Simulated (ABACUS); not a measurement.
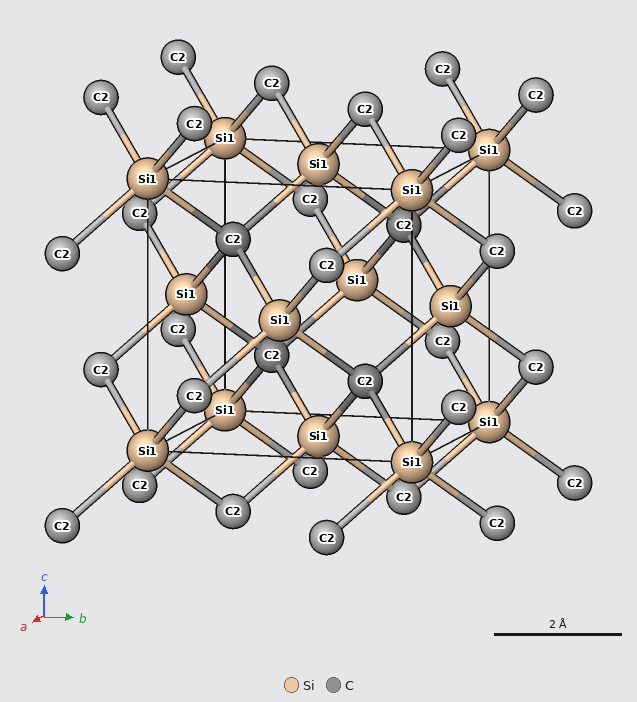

The structure (ball-and-stick view of the cell 4 times as large as that of the calculation, set on its symmetry axes, seen slightly off an axis; neighbours outside the cell are drawn fainter; atoms are numbered from 1 in the order of the input).

## Band-structure run, with input and output: SiC

SiC (2 atoms in the cell), computed with Kohn-Sham DFT of a periodic cell, revPBE, SPMS ONCV 1.0 PBE, no spin polarisation (ABACUS 3.10.1).

The structure derives from an entry of the Crystallography Open Database. It belongs to a series of runs on one base structure; here: bands on the converged density.

Input file
```
INPUT_PARAMETERS
suffix              SiC
calculation         nscf
basis_type          pw
pseudo_dir          ./
symmetry            -1
dft_functional      revpbe
ecutwfc             82.0
pseudo_rcut         10
nspin               1
nbands              14
ks_solver           dav
smearing_method     fd
smearing_sigma      0.00367493
scf_thr             1e-08
scf_nmax            100
mixing_type         broyden
mixing_beta         0.7
init_chg            file
pw_diag_thr         1e-07
out_band            1
kpar                4
```

File STRU
```
ATOMIC_SPECIES
Si 28.0850 14_Si_4_1.9_1.9_pbe_n_v1.0.upf
C 12.0110 06_C_4_1.2_1.2_pbe_n_v1.0.upf

LATTICE_CONSTANT
1.8897261246

LATTICE_VECTORS
0.0000000000 2.1790000000 2.1790000000
2.1790000000 0.0000000000 2.1790000000
2.1790000000 2.1790000000 0.0000000000

ATOMIC_POSITIONS
Direct

Si
0.0
1
0.0000000000 0.0000000000 0.0000000000 1 1 1

C
0.0
1
0.7500000000 0.7500000000 0.7500000000 1 1 1
```

File KPT
```
K_POINTS
12
Line
0.00000000 0.00000000 0.00000000 10 // G
0.50000000 0.00000000 0.50000000 10 // X
0.50000000 0.25000000 0.75000000 10 // W
0.37500000 0.37500000 0.75000000 10 // K
0.00000000 0.00000000 0.00000000 10 // G
0.50000000 0.50000000 0.50000000 10 // L
0.62500000 0.25000000 0.62500000 10 // U
0.50000000 0.25000000 0.75000000 10 // W
0.50000000 0.50000000 0.50000000 10 // L
0.37500000 0.37500000 0.75000000 1 // K
0.62500000 0.25000000 0.62500000 10 // U
0.50000000 0.00000000 0.50000000 1 // X
```

Launched with:
```bash
OMP_NUM_THREADS=1 mpirun -np 4 abacus > log
```

Log
```
ABACUS v3.10.1

               Atomic-orbital Based Ab-initio Computation at UStc

 ------------------------------------------------------------------------------------

 READING GENERAL INFORMATION
                           global_out_dir = OUT.SiC/
                           global_in_card = INPUT
                               pseudo_dir = ./
                              orbital_dir =
                                    DSIZE = 4
                                    GSIZE = 1

 READING UNITCELL INFORMATION
                                    ntype = 2
                  lattice constant (Bohr) = 1.88973
              lattice constant (Angstrom) = 1

 READING ATOM TYPE 1
                               atom label = Si
                      L=0, number of zeta = 1
                      L=1, number of zeta = 1
                      L=2, number of zeta = 1
             number of atom for this type = 1

 READING ATOM TYPE 2
                               atom label = C
                      L=0, number of zeta = 1
                      L=1, number of zeta = 1
                      L=2, number of zeta = 1
             number of atom for this type = 1

                        TOTAL ATOM NUMBER = 2
DIRECT COORDINATES
    atom                   x                   y                   z     mag                  vx                  vy                  vz
taud_Si1            0.0000000000        0.0000000000        0.0000000000  0.0000        0.0000000000        0.0000000000        0.0000000000
taud_C1            0.7500000000        0.7500000000        0.7500000000  0.0000        0.0000000000        0.0000000000        0.0000000000

                          Volume (Bohr^3) = 139.636
                             Volume (A^3) = 20.6919

 Lattice vectors: (Cartesian coordinate: in unit of a_0)
                   +0              +2.179              +2.179
               +2.179                  +0              +2.179
               +2.179              +2.179                  +0
 Reciprocal vectors: (Cartesian coordinate: in unit of 2 pi/a_0)
            -0.229463           +0.229463           +0.229463
            +0.229463           -0.229463           +0.229463
            +0.229463           +0.229463           -0.229463
 The esolver type has been set to : ksdft_pw

                PAO radial cut off (Bohr) = 10

 Read in pseudopotential file is 14_Si_4_1.9_1.9_pbe_n_v1.0.upf
                     pseudopotential type = NC
          exchange-correlation functional = PBE
                 nonlocal core correction = 1
                        valence electrons = 4
                                     lmax = 2
                           number of zeta = 2
                     number of projectors = 6
                           L of projector = 0
                           L of projector = 0
                           L of projector = 1
                           L of projector = 1
                           L of projector = 2
                           L of projector = 2
 XC functional updated to : revpbe
          exchange-correlation functional = REVPBE
                PAO radial cut off (Bohr) = 10

 Read in pseudopotential file is 06_C_4_1.2_1.2_pbe_n_v1.0.upf
                     pseudopotential type = NC
          exchange-correlation functional = PBE
                 nonlocal core correction = 1
                        valence electrons = 4
                                     lmax = 1
                           number of zeta = 2
                     number of projectors = 4
                           L of projector = 0
                           L of projector = 0
                           L of projector = 1
                           L of projector = 1
 XC functional updated to : revpbe
          exchange-correlation functional = REVPBE
     initial pseudo atomic orbital number = 8

 SETUP THE ELECTRONS NUMBER
            electron number of element Si = 4
      total electron number of element Si = 4
             electron number of element C = 4
       total electron number of element C = 4
            AUTOSET number of electrons:  = 8
                           occupied bands = 4
                                   NBANDS = 14
                                   NLOCAL = 18

 SETUP THE PLANE WAVE BASIS
 energy cutoff for charge/potential (unit:Ry) = 328
            fft grid for charge/potential = [ 36, 36, 36 ]
                        fft grid division = [ 1, 1, 1 ]
        big fft grid for charge/potential = [ 36, 36, 36 ]
                                     nbxx = 46656
                                     nrxx = 46656

 SETUP PLANE WAVES FOR CHARGE/POTENTIAL
                    number of plane waves = 14067
                         number of sticks = 769

 PARALLEL PW FOR CHARGE/POTENTIAL
     PROC   COLUMNS(POT)             PW
        1            769          14067
 --------------- sum -------------------
        1            769          14067
                            number of |g| = 190
                                  max |g| = 29.6438
                                  min |g| = 0

----------- Double Check Mixing Parameters Begin ------------
mixing_type: broyden
mixing_beta: 0.7
mixing_gg0: 1
mixing_gg0_min: 0.1
mixing_ndim: 8
----------- Double Check Mixing Parameters End ------------

 SETUP K-POINTS
                                    nspin = 1
                                   nkstot = 102
K-POINTS DIRECT COORDINATES
 KPOINTS    DIRECT_X    DIRECT_Y    DIRECT_Z  WEIGHT
       1  0.00000000  0.00000000  0.00000000  1.0000
       2  0.05000000  0.00000000  0.05000000  1.0000
       3  0.10000000  0.00000000  0.10000000  1.0000
       4  0.15000000  0.00000000  0.15000000  1.0000
       5  0.20000000  0.00000000  0.20000000  1.0000
       6  0.25000000  0.00000000  0.25000000  1.0000
       7  0.30000000  0.00000000  0.30000000  1.0000
       8  0.35000000  0.00000000  0.35000000  1.0000
       9  0.40000000  0.00000000  0.40000000  1.0000
      10  0.45000000  0.00000000  0.45000000  1.0000
      11  0.50000000  0.00000000  0.50000000  1.0000
      12  0.50000000  0.02500000  0.52500000  1.0000
      13  0.50000000  0.05000000  0.55000000  1.0000
      14  0.50000000  0.07500000  0.57500000  1.0000
      15  0.50000000  0.10000000  0.60000000  1.0000
      16  0.50000000  0.12500000  0.62500000  1.0000
      17  0.50000000  0.15000000  0.65000000  1.0000
      18  0.50000000  0.17500000  0.67500000  1.0000
      19  0.50000000  0.20000000  0.70000000  1.0000
      20  0.50000000  0.22500000  0.72500000  1.0000
      21  0.50000000  0.25000000  0.75000000  1.0000
      22  0.48750000  0.26250000  0.75000000  1.0000
      23  0.47500000  0.27500000  0.75000000  1.0000
      24  0.46250000  0.28750000  0.75000000  1.0000
      25  0.45000000  0.30000000  0.75000000  1.0000
      26  0.43750000  0.31250000  0.75000000  1.0000
      27  0.42500000  0.32500000  0.75000000  1.0000
      28  0.41250000  0.33750000  0.75000000  1.0000
      29  0.40000000  0.35000000  0.75000000  1.0000
      30  0.38750000  0.36250000  0.75000000  1.0000
[... 72 further k points ...]

           k-point number in this process = 26
       minimum distributed K point number = 25

[... K-POINTS CARTESIAN COORDINATES: 26 rows ...]

[... K-POINTS DIRECT COORDINATES: 26 rows ...]

 SETUP PLANE WAVES FOR WAVE FUNCTIONS
     energy cutoff for wavefunc (unit:Ry) = 82
              fft grid for wave functions = [ 36, 36, 36 ]
                    number of plane waves = 2277
                         number of sticks = 235

 PARALLEL PW FOR WAVE FUNCTIONS
     PROC   COLUMNS(POT)             PW
        1            235           2277
 --------------- sum -------------------
        1            235           2277

 SETUP NONLOCAL PSEUDOPOTENTIALS IN PLANE WAVE BASIS
 Si non-local projectors:
 projector 1 L=0
 projector 2 L=0
 projector 3 L=1
 projector 4 L=1
 projector 5 L=2
 projector 6 L=2
 C non-local projectors:
 projector 1 L=0
 projector 2 L=0
 projector 3 L=1
 projector 4 L=1
      TOTAL NUMBER OF NONLOCAL PROJECTORS = 26

 Init Non-Local PseudoPotential table :
 Init Non-Local-Pseudopotential done.

                                     npwx = 1807

 Make real space PAO into reciprocal space.
       max mesh points in Pseudopotential = 1001
     dq(describe PAO in reciprocal space) = 0.01
                                    max q = 1091

 number of pseudo atomic orbitals for Si is 2
WARNING: norm of atomic wavefunction # 2 of atomic type Si is 0.999847, renormalized

 number of pseudo atomic orbitals for C is 2
WARNING: norm of atomic wavefunction # 2 of atomic type C is 0.999989, renormalized

 -------------------------------------------
 NONSELF-CONSISTENT
 -------------------------------------------
                                 init_chg = file
 try to read charge from file
 Read in the charge density: OUT.SiC//SiC-CHARGE-DENSITY.restart

 PW ALGORITHM --------------- ION=   1  ELEC=   1--------------------------------
 k(1/102) Iter steps (avg)=10 threshold=1e-07
 k(2/102) Iter steps (avg)=11 threshold=1e-07
 k(3/102) Iter steps (avg)=10 threshold=1e-07
 k(4/102) Iter steps (avg)=10 threshold=1e-07
 k(5/102) Iter steps (avg)=11 threshold=1e-07
 k(6/102) Iter steps (avg)=11 threshold=1e-07
 k(7/102) Iter steps (avg)=13 threshold=1e-07
 k(8/102) Iter steps (avg)=16 threshold=1e-07
 k(9/102) Iter steps (avg)=27 threshold=1e-07
 k(10/102) Iter steps (avg)=16 threshold=1e-07
 k(11/102) Iter steps (avg)=14 threshold=1e-07
 k(12/102) Iter steps (avg)=14 threshold=1e-07
 k(13/102) Iter steps (avg)=15 threshold=1e-07
 k(14/102) Iter steps (avg)=17 threshold=1e-07
 k(15/102) Iter steps (avg)=29 threshold=1e-07
 k(16/102) Iter steps (avg)=18 threshold=1e-07
 k(17/102) Iter steps (avg)=17 threshold=1e-07
 k(18/102) Iter steps (avg)=16 threshold=1e-07
 k(19/102) Iter steps (avg)=17 threshold=1e-07
 k(20/102) Iter steps (avg)=38 threshold=1e-07
 k(21/102) Iter steps (avg)=48 threshold=1e-07
 k(22/102) Iter steps (avg)=19 threshold=1e-07
 k(23/102) Iter steps (avg)=24 threshold=1e-07
 k(24/102) Iter steps (avg)=18 threshold=1e-07
 k(25/102) Iter steps (avg)=20 threshold=1e-07
 k(26/102) Iter steps (avg)=17 threshold=1e-07
[... levels at 26 k points of this process ...]

 Density error is 0.00000000000
                          Error Threshold = 1.00000000000e-07
----------------------------------------------------------
     Energy           Rydberg                 eV
----------------------------------------------------------
 E_KohnSham     -20.5528335462       -279.6356462744
 E_KS(sigma->0) -20.5528335417       -279.6356462125
 E_Harris       -20.5528335462       -279.6356462744
 E_band         2.0934572499         28.4829471176
 E_one_elec     5.5752616857         75.8553267661
 E_Hartree      2.3432855303         31.8820352530
 E_xc           -7.5401589836        -102.5891260027
 E_Ewald        -20.9312217695       -284.7838821670
 E_entropy(-TS) -0.0000000091        -0.0000001237
 E_descf        0.0000000000         0.0000000000
 E_exx          0.0000000000         0.0000000000
 E_Fermi        0.7522805883         10.2353024955
----------------------------------------------------------

 charge density convergence is achieved
 final etot is -279.63564627 eV
 EFERMI = 10.235302495 eV

 STATE ENERGY(eV) AND OCCUPATIONS    NSPIN == 1
 1/26 kpoint (Cartesian) = 0.0000 0.0000 0.0000 (1807 pws)
       1       -5.88891      0.0196078
       2        9.50649      0.0196078
       3        9.50649      0.0196078
       4        9.50649      0.0196078
       5        15.7599    2.02304e-50
       6        16.8246    1.14458e-59
       7        16.8246    1.14457e-59
       8        16.8246    1.14455e-59
       9        24.0409        0.00000
      10        24.0409        0.00000
      11        26.0621        0.00000
      12        26.8369        0.00000
      13        26.8369        0.00000
      14        26.8369        0.00000

 2/26 kpoint (Cartesian) = 0.0000 0.022946 0.0000 (1787 pws)
       1       -5.82373      0.0196078
       2        9.29968      0.0196078
       3        9.37756      0.0196078
       4        9.37756      0.0196078
       5        15.9406    5.45283e-52
       6        16.6557    3.35196e-58
       7        17.0123    2.67994e-61
       8        17.0123    2.67994e-61
       9        23.1703        0.00000
      10        24.1142        0.00000
      11        26.2849        0.00000
      12        26.9676        0.00000
      13        26.9676        0.00000
      14        27.5974        0.00000

 3/26 kpoint (Cartesian) = 0.0000 0.045893 0.0000 (1780 pws)
       1       -5.62883      0.0196078
       2        8.75208      0.0196078
       3        9.03396      0.0196078
       4        9.03396      0.0196078
       5        16.0123    1.29906e-52
       6        16.5471    2.94298e-57
       7        17.5291    8.70037e-66
       8        17.5291    8.70037e-66
       9        21.7035        0.00000
      10        24.3336        0.00000
      11        27.0439        0.00000
      12        27.3593        0.00000
      13        27.3593        0.00000
      14        28.6693        0.00000

 4/26 kpoint (Cartesian) = 0.0000 0.068839 0.0000 (1756 pws)
       1       -5.30615      0.0196078
       2        7.99440      0.0196078
       3        8.56716      0.0196078
       4        8.56716      0.0196078
       5        15.3438    8.32463e-47
       6        16.8670    4.90517e-60
       7        18.2749    2.89426e-72
       8        18.2749    2.89426e-72
       9        20.5831        0.00000
      10        24.6975        0.00000
      11        28.0090        0.00000
      12        28.0090        0.00000
      13        28.1874        0.00000
      14        29.5542        0.00000

 5/26 kpoint (Cartesian) = 0.0000 0.091785 0.0000 (1748 pws)
       1       -4.85929      0.0196078
       2        7.11643      0.0196078
       3        8.06120      0.0196078
       4        8.06120      0.0196078
       5        14.5008    1.74894e-39
       6        16.6149    7.58066e-58
       7        19.1538    6.72094e-80
       8        19.1538    6.72094e-80
       9        20.4130        0.00000
      10        25.2026        0.00000
      11        28.9038        0.00000
      12        28.9038        0.00000
      13        29.5668        0.00000
      14        30.3478        0.00000

 6/26 kpoint (Cartesian) = 0.0000 0.11473 0.0000 (1748 pws)
       1       -4.29417      0.0196078
       2        6.16073      0.0196078
       3        7.57444      0.0196078
       4        7.57444      0.0196078
       5        13.5925    1.35443e-31
       6        15.8923    1.43379e-51
       7        20.0940    4.57695e-88
       8        20.0940    4.57695e-88
       9        21.0483        0.00000
      10        25.8431        0.00000
      11        30.0052        0.00000
      12        30.0052        0.00000
      13        30.8280        0.00000
      14        31.3824        0.00000

[... levels at 20 further k points ...]

 --------------------------------------------
 !FINAL_ETOT_IS -279.6356462743960 eV
 --------------------------------------------

 Output bands in file: OUT.SiC/BANDS_1.dat
```

Key numbers

- outcome: converged
- space group (tolerance 0.01 Å): F-43m (216)
- electrons treated: 8
- Fermi energy of the self-consistent step: 10.212 eV
- gap on the band path: 1.40 eV
- hardware: 4 threads of Intel Xeon @ 2.50GHz (Skylake/Cascade Lake), 16 GiB of memory available, shared host
- wall time: 6.2 s (CPU time 24 s)
- peak memory: 0.36 GiB
